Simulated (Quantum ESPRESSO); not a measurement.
# GaN (P1) in Quantum ESPRESSO: further runs, part 2 of 2

Quantum ESPRESSO 7.5. The steps go on from the part before.

### Step 3. Relaxation of the atoms, PBE+D3

pw.in

```
&CONTROL
  calculation = 'relax'
  prefix = 'pwscf'
  outdir = './tmp'
  pseudo_dir = './pseudo'
  tprnfor = .true.
  disk_io = 'low'
  nstep = 40
  forc_conv_thr = 0.0004
  etot_conv_thr = 1d-05
/
&SYSTEM
  ibrav = 0
  nat = 4
  ntyp = 2
  ecutwfc = 45
  ecutrho = 360
  nbnd = 33
  input_dft = 'pbe'
  occupations = 'smearing'
  smearing = 'gaussian'
  degauss = 0.01469973
  vdw_corr = 'grimme-d3'
  dftd3_version = 3
/
&ELECTRONS
  conv_thr = 8d-10
  electron_maxstep = 120
  mixing_beta = 0.5
/
&IONS
  ion_dynamics = 'bfgs'
/
ATOMIC_SPECIES
Ga    69.7230 ga_pbesol_v1.4.uspp.F.UPF
N     14.0070 n_pbesol_v1.2.uspp.F.UPF
CELL_PARAMETERS angstrom
   0.0000000000   -2.2535006100   -2.2535006100
   0.0000000000    2.2535006100   -2.2535006100
   4.5070012200    0.0000000000    0.0000000000
ATOMIC_POSITIONS angstrom
Ga     2.1711777088    0.0138097898   -2.1780785812
Ga     4.4246783188    0.0138097898   -4.4315791912
N      1.0444274038   -1.1129405152   -3.3048288862
N      3.6272195735   -1.1681796292   -1.3530163915
K_POINTS automatic
4 4 3 0 0 0
```

Potentials or basis: GBRV 1.5 PBEsol.

Run with:

```console
$ OMP_NUM_THREADS=1 pw.x -in pw.in > pw.out
```

pw.out:

```text
This program is part of the open-source Quantum ESPRESSO suite
     for quantum simulation of materials; please cite
         "P. Giannozzi et al., J. Phys.:Condens. Matter 21 395502 (2009);
         "P. Giannozzi et al., J. Phys.:Condens. Matter 29 465901 (2017);
         "P. Giannozzi et al., J. Chem. Phys. 152 154105 (2020);
     in publications or presentations arising from this work. More details at

     IMPORTANT: XC functional enforced from input :
     Exchange-correlation= PBE
                           (   1   4   3   4   0   0   0)
     Any further DFT definition will be discarded
     Please, verify this is what you really want

     G-vector sticks info
     --------------------
     sticks:   dense  smooth     PW     G-vecs:    dense   smooth      PW
     Sum        1041     517    161                35731    12577    2173

     Using Slab Decomposition

     bravais-lattice index     =            0
     lattice parameter (alat)  =       6.0224  a.u.
     unit-cell volume          =     308.9083 (a.u.)^3
     number of atoms/cell      =            4
     number of atomic types    =            2
     number of electrons       =        48.00
     number of Kohn-Sham states=           33
     kinetic-energy cutoff     =      45.0000  Ry
     charge density cutoff     =     360.0000  Ry
     scf convergence threshold =      8.0E-10
     mixing beta               =       0.5000
     number of iterations used =            8  plain     mixing
     energy convergence thresh.=      1.0E-05
     force convergence thresh. =      4.0E-04
     Exchange-correlation= PBE
                           (   1   4   3   4   0   0   0)
     nstep                     =           40

     celldm(1)=   6.022427  celldm(2)=   0.000000  celldm(3)=   0.000000
     celldm(4)=   0.000000  celldm(5)=   0.000000  celldm(6)=   0.000000

     crystal axes: (cart. coord. in units of alat)
               a(1) = (   0.000000  -0.707107  -0.707107 )
               a(2) = (   0.000000   0.707107  -0.707107 )
               a(3) = (   1.414214   0.000000   0.000000 )

     reciprocal axes: (cart. coord. in units 2 pi/alat)
               b(1) = (  0.000000 -0.707107 -0.707107 )
               b(2) = (  0.000000  0.707107 -0.707107 )
               b(3) = (  0.707107  0.000000  0.000000 )

     PseudoPot. # 1 for Ga read from file:
     ga_pbesol_v1.4.uspp.F.UPF
     Pseudo is Ultrasoft + core correction, Zval = 19.0
     Generated by new atomic code, or converted to UPF format
     Using radial grid of  871 points,  6 beta functions with:
                l(1) =   0
                l(2) =   0
                l(3) =   1
                l(4) =   1
                l(5) =   2
                l(6) =   2
     Q(r) pseudized with  8 coefficients,  rinner =    1.250   1.250   1.250
                                                       1.250   1.250

     PseudoPot. # 2 for N  read from file:
     n_pbesol_v1.2.uspp.F.UPF
     Pseudo is Ultrasoft + core correction, Zval =  5.0
     Generated by new atomic code, or converted to UPF format
     Using radial grid of  729 points,  4 beta functions with:
                l(1) =   0
                l(2) =   0
                l(3) =   1
                l(4) =   1
     Q(r) pseudized with  8 coefficients,  rinner =    0.900   0.900   0.900

     atomic species   valence    mass     pseudopotential
     Ga               19.00    69.72300     Ga( 1.00)
     N                 5.00    14.00700     N ( 1.00)

     No symmetry found

   Cartesian axes

     site n.     atom                  positions (alat units)
[... 60 lines left out ...]

     Smooth grid:    12577 G-vectors     FFT dimensions: (  25,  25,  40)

     Initial potential from superposition of free atoms

     starting charge      46.0000, renormalised to      48.0000
     Starting wfcs are   32 randomized atomic wfcs +    1 random wfcs

     Self-consistent Calculation

     iteration #  1     ecut=    45.00 Ry     beta= 0.50
     Davidson diagonalization with overlap
     ethr =  1.00E-02,  avg # of iterations =  4.9

     total energy              =    -866.11745475 Ry
     estimated scf accuracy    <      11.08457451 Ry
[... 61 lines left out ...]
     total energy              =    -871.32210333 Ry
     estimated scf accuracy    <          4.6E-09 Ry

[... 71 further cycles ...]
     iteration #  5     ecut=    45.00 Ry     beta= 0.50
     Davidson diagonalization with overlap
     ethr =  8.16E-11,  avg # of iterations =  2.0

     total energy              =    -871.48991093 Ry
     estimated scf accuracy    <          4.1E-09 Ry
[... 8 lines left out ...]
     iteration #  7     ecut=    45.00 Ry     beta= 0.50
     Davidson diagonalization with overlap
     ethr =  4.20E-13,  avg # of iterations =  3.1

     End of self-consistent calculation

          k = 0.0000 0.0000 0.0000 (  1539 PWs)   bands (ev):

   -81.8214 -81.8197 -81.8196 -81.8184 -81.8166 -81.8164  -5.0603  -4.0215
    -2.6741  -2.6736  -2.6728  -2.5895  -2.3730  -2.3726  -2.3576  -2.3559
    -2.2797  -0.6188   4.7043   8.1247   8.1261  10.8139  10.8172  10.8188
    12.6048  14.1865  17.4987  21.1537  21.1550  21.1575  22.5158  24.7930
    24.7955
[... 195 lines left out ...]
   -81.8216 -81.8204 -81.8200 -81.8195 -81.8179 -81.8175  -4.0855  -4.0845
    -2.5645  -2.5644  -2.4920  -2.4913  -2.4039  -2.4037  -2.3107  -2.3096
    -0.8223  -0.8215   4.6497   4.6521   7.7570   7.7601   9.0160   9.0172
    16.5953  16.5985  18.4071  18.4154  21.0900  21.0925  22.7495  22.7516
    25.6735

     the Fermi energy is    11.6854 ev

!    total energy              =    -871.48991093 Ry
     estimated scf accuracy    <          2.2E-11 Ry
     smearing contrib. (-TS)   =      -0.00000000 Ry
     internal energy E=F+TS    =    -871.48991093 Ry

     The total energy is F=E-TS. E is the sum of the following terms:
     one-electron contribution =    -675.01442744 Ry
     hartree contribution      =     363.12020864 Ry
     xc contribution           =    -108.18730052 Ry
     ewald contribution        =    -451.36196371 Ry
     DFT-D3 Dispersion         =      -0.04642790 Ry

     convergence has been achieved in   7 iterations

     Forces acting on atoms (cartesian axes, Ry/au):

     atom    1 type  1   force =     0.00020338   -0.00023346    0.00008057
     atom    2 type  1   force =     0.00033754   -0.00046833   -0.00030253
     atom    3 type  2   force =     0.00024256    0.00013559    0.00014578
     atom    4 type  2   force =    -0.00078348    0.00056621    0.00007618

     Total force =     0.001251     Total SCF correction =     0.000072
     Energy error            =      1.9E-05 Ry
     Gradient error          =      7.8E-04 Ry/Bohr

     number of scf cycles    =  10
     number of bfgs steps    =   9

     energy             old  =    -871.4898922747 Ry
     energy             new  =    -871.4899109334 Ry

     CASE: energy            _new < energy            _old

     new trust radius        =       0.0016496784 bohr
     new conv_thr            =            1.5E-11 Ry

ATOMIC_POSITIONS (angstrom)
Ga               2.2535726677       -0.0000731156       -2.2535777831
Ga               4.5069206912        0.0002855632       -4.5069442000
N                1.1267078084       -1.1267813057       -3.3804058925
N                3.3803018376       -1.1269317067       -1.1265751745

     NEW-OLD atomic charge density approx. for the potential

     Self-consistent Calculation

     iteration #  1     ecut=    45.00 Ry     beta= 0.50
     Davidson diagonalization with overlap
     ethr =  1.00E-06,  avg # of iterations =  2.0

     Threshold (ethr) on eigenvalues was too large:
     Diagonalizing with lowered threshold

     Davidson diagonalization with overlap
     ethr =  1.24E-09,  avg # of iterations =  6.1

     total energy              =    -871.48991231 Ry
     estimated scf accuracy    <       0.00000059 Ry
[... 36 lines left out ...]
     iteration #  7     ecut=    45.00 Ry     beta= 0.50
     Davidson diagonalization with overlap
     ethr =  1.00E-13,  avg # of iterations =  1.3

     End of self-consistent calculation

          k = 0.0000 0.0000 0.0000 (  1539 PWs)   bands (ev):

   -81.8210 -81.8191 -81.8191 -81.8188 -81.8171 -81.8171  -5.0603  -4.0215
    -2.6738  -2.6738  -2.6729  -2.5895  -2.3728  -2.3728  -2.3576  -2.3559
    -2.2797  -0.6188   4.7043   8.1254   8.1254  10.8146  10.8177  10.8177
    12.6048  14.1865  17.4987  21.1546  21.1547  21.1569  22.5158  24.7942
    24.7942
[... 195 lines left out ...]
   -81.8206 -81.8205 -81.8191 -81.8191 -81.8189 -81.8188  -4.0854  -4.0845
    -2.5644  -2.5643  -2.4917  -2.4916  -2.4037  -2.4037  -2.3102  -2.3101
    -0.8220  -0.8216   4.6489   4.6501   7.7601   7.7613   9.0152   9.0156
    16.5958  16.5974  18.4098  18.4126  21.0904  21.0915  22.7526  22.7535
    25.6721

     the Fermi energy is    11.6842 ev

!    total energy              =    -871.48991243 Ry
     estimated scf accuracy    <          6.0E-13 Ry
     smearing contrib. (-TS)   =      -0.00000000 Ry
     internal energy E=F+TS    =    -871.48991243 Ry

     The total energy is F=E-TS. E is the sum of the following terms:
     one-electron contribution =    -675.01438609 Ry
     hartree contribution      =     363.12019589 Ry
     xc contribution           =    -108.18730100 Ry
     ewald contribution        =    -451.36199334 Ry
     DFT-D3 Dispersion         =      -0.04642790 Ry

     convergence has been achieved in   7 iterations

     Forces acting on atoms (cartesian axes, Ry/au):

     atom    1 type  1   force =    -0.00008342   -0.00006025    0.00007671
     atom    2 type  1   force =     0.00009372   -0.00014716   -0.00005797
     atom    3 type  2   force =     0.00003703    0.00002770    0.00003626
     atom    4 type  2   force =    -0.00004733    0.00017970   -0.00005499

     Total force =     0.000302     Total SCF correction =     0.000008
     Energy error            =      1.5E-06 Ry
     Gradient error          =      1.8E-04 Ry/Bohr

     bfgs converged in  11 scf cycles and  10 bfgs steps
     (criteria: energy <  1.0E-05 Ry, force <  4.0E-04 Ry/Bohr)

     End of BFGS Geometry Optimization

     Final energy             =    -871.4899124323 Ry

Begin final coordinates

ATOMIC_POSITIONS (angstrom)
Ga               2.2535726677       -0.0000731156       -2.2535777831
Ga               4.5069206912        0.0002855632       -4.5069442000
N                1.1267078084       -1.1267813057       -3.3804058925
N                3.3803018376       -1.1269317067       -1.1265751745
End final coordinates

=------------------------------------------------------------------------------=
   JOB DONE.
=------------------------------------------------------------------------------=
```

It took 2.6 min on 1 thread of Intel Xeon Platinum 8488C (Sapphire Rapids), shared host; peak memory 0.19 GiB.

What came out:

```
Free energy                  : -11857.2243 eV
Energy gained by relaxing    : 570.8 meV/atom
Ionic steps                  : 11
Largest force after relaxing : 0.005 eV/Å
Band gap on the k mesh       : 1.79 eV, direct
```

Forces on the atoms (eV/Å):
```
Ga  -0.002 -0.002  0.002
Ga   0.002 -0.004 -0.001
N    0.001  0.001  0.001
N   -0.001  0.005 -0.001
```

Step by step:
| step | energy change (eV) | largest force (eV/Å) |
| --- | --- | --- |
| 1 | 0.0000 | 13.9854 |
| 2 | -1.7926 | 3.0005 |
| 3 | -2.0470 | 1.8867 |
| 4 | -2.2210 | 0.9087 |
| 5 | -2.2608 | 0.4889 |
| 6 | -2.2689 | 0.2619 |
| 7 | -2.2772 | 0.1908 |
| 8 | -2.2817 | 0.1744 |
| 9 | -2.2829 | 0.0941 |
| 10 | -2.2831 | 0.0249 |
| 11 | -2.2832 | 0.0050 |

Final structure:
```cif
data_structure
_symmetry_space_group_name_H-M 'P 1'
_symmetry_Int_Tables_number 1
_cell_length_a 3.1869
_cell_length_b 3.1869
_cell_length_c 4.5070
_cell_angle_alpha 90.000
_cell_angle_beta 90.000
_cell_angle_gamma 90.000
_cell_volume 45.78
loop_
_atom_site_label
_atom_site_type_symbol
_atom_site_fract_x
_atom_site_fract_y
_atom_site_fract_z
_atom_site_occupancy
Ga1 Ga 0.50003 0.50000 0.50002 1
Ga2 Ga 0.99992 0.00005 0.99998 1
N1 N 0.00004 0.50003 0.24999 1
N2 N 0.50000 0.99992 0.75001 1
```

Levels at points of the mesh, in eV from the valence-band top:
```
             k point  band 21  band 22  band 23  band 24  band 25  band 26  band 27  band 28
  (0.00, 0.00, 0.00)    -2.69     0.00     0.00     0.00     1.79     3.37     6.68    10.34
 (0.00, -0.50, 0.00)    -3.26    -3.25    -1.02    -1.02     6.50     6.50     7.52     7.52
(-0.50, -0.50, 0.00)    -2.70    -2.69    -2.69    -2.69     3.37     3.37     6.68     6.68
 (-0.50, 0.00, 0.00)    -3.26    -3.26    -1.02    -1.02     6.50     6.50     7.52     7.52
```

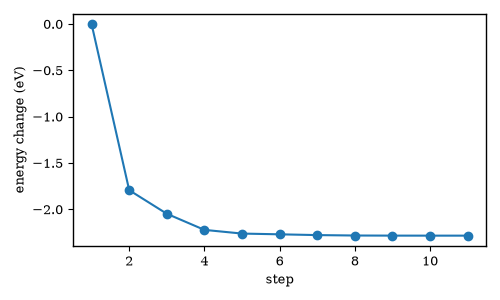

Energy along the run.

Caveat: the k mesh is coarse (spacing up to 0.49 Å⁻¹), so the values aren't converged; the potentials were made for another functional, which shifts forces and pressure.
